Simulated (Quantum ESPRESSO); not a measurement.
## SnP: 7 runs along one coordinate

System: SnP (I4mm, 2 atoms in the cell).
Method: Kohn-Sham DFT of a periodic cell, PBE, SSSP 1.3 efficiency PBE, no spin polarisation (Quantum ESPRESSO 7.5).

The 7 runs differ only in the geometry, by an even scaling of the cell at fixed fractional positions. The structure derives from a Materials Project entry.

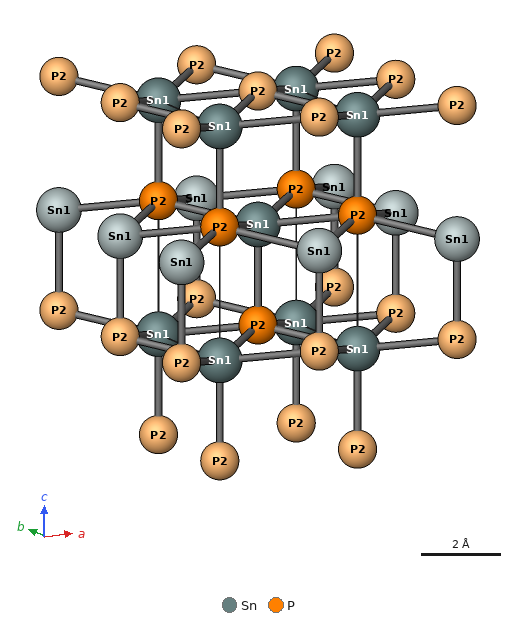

Figure 1. The structure of run 4 (ball-and-stick view of the cell 2 times as large as that of the calculation, set on its symmetry axes, seen slightly off an axis; neighbours outside the cell are drawn fainter; atoms are numbered from 1 in the order of the input).

**Input of run 4**
```
&CONTROL
  calculation = 'scf'
  prefix = 'pwscf'
  outdir = './tmp'
  pseudo_dir = './pseudo'
  tprnfor = .true.
  tstress = .true.
  disk_io = 'nowf'
/
&SYSTEM
  ibrav = 0
  nat = 2
  ntyp = 2
  ecutwfc = 60
  ecutrho = 480
  nbnd = 16
  occupations = 'smearing'
  smearing = 'fd'
  degauss = 0.00367493
/
&ELECTRONS
  conv_thr = 4d-10
  electron_maxstep = 120
  mixing_beta = 0.5
/
ATOMIC_SPECIES
Sn   118.7100 Sn_pbe_v1.uspp.F.UPF
P     30.9738 P.pbe-n-rrkjus_psl.1.0.0.UPF
CELL_PARAMETERS angstrom
  -1.9203422812    1.9203422812    3.0350411077
   1.9203422812   -1.9203422812    3.0350411077
   1.9203422812    1.9203422812   -3.0350411077
ATOMIC_POSITIONS crystal
Sn     0.0006089000    0.0006089000    0.0000000000
P      0.5713921000    0.5713921000    0.0000000000
K_POINTS automatic
10 10 10 0 0 0
```

Command:
```bash
OMP_NUM_THREADS=1 pw.x -in pw.in > pw.out
```

Run 2 differs from it as follows:
```diff
-  -1.9203422812    1.9203422812    3.0350411077
-   1.9203422812   -1.9203422812    3.0350411077
-   1.9203422812    1.9203422812   -3.0350411077
+  -1.8943885283    1.8943885283    2.9940220104
+   1.8943885283   -1.8943885283    2.9940220104
+   1.8943885283    1.8943885283   -2.9940220104
```

**Results, with one run withheld**

| run | volume per atom (Å³) | free energy per atom, from the lowest run given (meV) | pressure (GPa) |
| --- | --- | --- | --- |
| 1 | 21.042 | 37.17 | 7.02 |
| 2 | 21.489 | ? | ? |
| 3 | 21.937 | 8.97 | 3.18 |
| 4 | 22.385 | 2.35 | 1.56 |
| 5 | 22.832 | 0.00 | 0.12 |
| 6 | 23.280 | 1.46 | −1.17 |
| 7 | 23.728 | 6.32 | −2.31 |

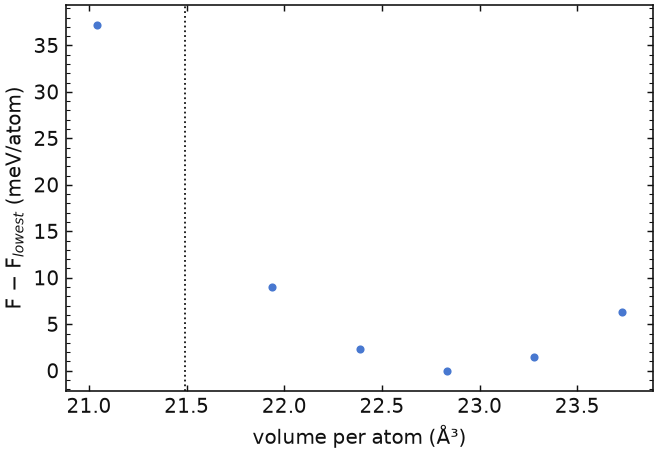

Figure 2. Free energy per atom of the runs given; the dotted line marks run 2.

Estimate the energy of run 2 from the others.

A cubic polynomial in V^(−2/3) (the Birch–Murnaghan form), fitted to the 6 runs given, misses them by under 0.01 meV per atom. With x = V^(−2/3) − 0.12545 Å⁻², it reads F = 1.3136 + 1963.7 x + 7.278e+05 x² + 2.5043e+06 x³ (meV per atom). At run 2 it gives 20.40 meV per atom, and the run itself gives 20.38. The slope of the fit gives a pressure −dF/dV of 5.01 GPa there, and the run prints 5.00 GPa. The fit has its minimum at 22.876 Å³ per atom, where V d²F/dV² gives 68.8 GPa. Cell shape and fractional positions are held, so this is the stiffness under even scaling; the relaxed bulk modulus wasn't computed.

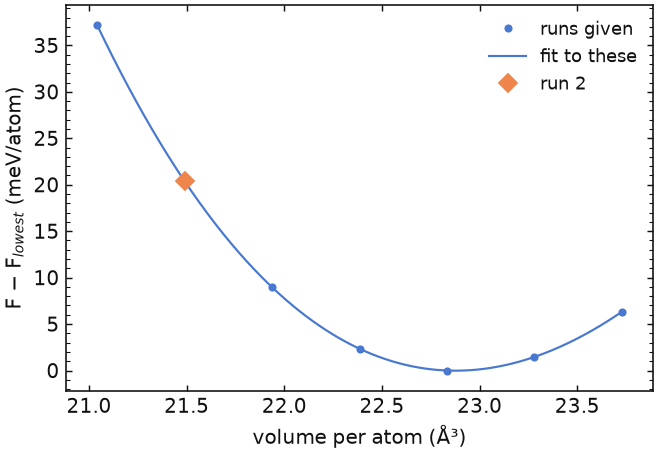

Figure 3. The fit and the withheld run.

**Some lines of the output (run 2)**
```
[...]
     unit-cell volume          =     290.0345 (a.u.)^3
     number of k points=   102  Fermi-Dirac smearing, width (Ry)=  0.0037
     total energy              =    -177.05003722 Ry
     total energy              =    -177.28023451 Ry
     total energy              =    -177.28631669 Ry
     total energy              =    -177.28643618 Ry
     total energy              =    -177.28646044 Ry
     total energy              =    -177.28646211 Ry
     total energy              =    -177.28646219 Ry
     the Fermi energy is    10.4820 ev
!    total energy              =    -177.28646219 Ry
     The total energy is F=E-TS. E is the sum of the following terms:
     Computing stress (Cartesian axis) and pressure
          total   stress  (Ry/bohr**3)                   (kbar)     P=       49.95
```

Run times: 7 timed runs behind this (PBE single point; inputs of 2 atoms) took 91 s to 2.3 min of wall time each (median 1.7 min), on one thread of AMD EPYC 7R43 (Zen 3). The hosts were shared with other jobs.
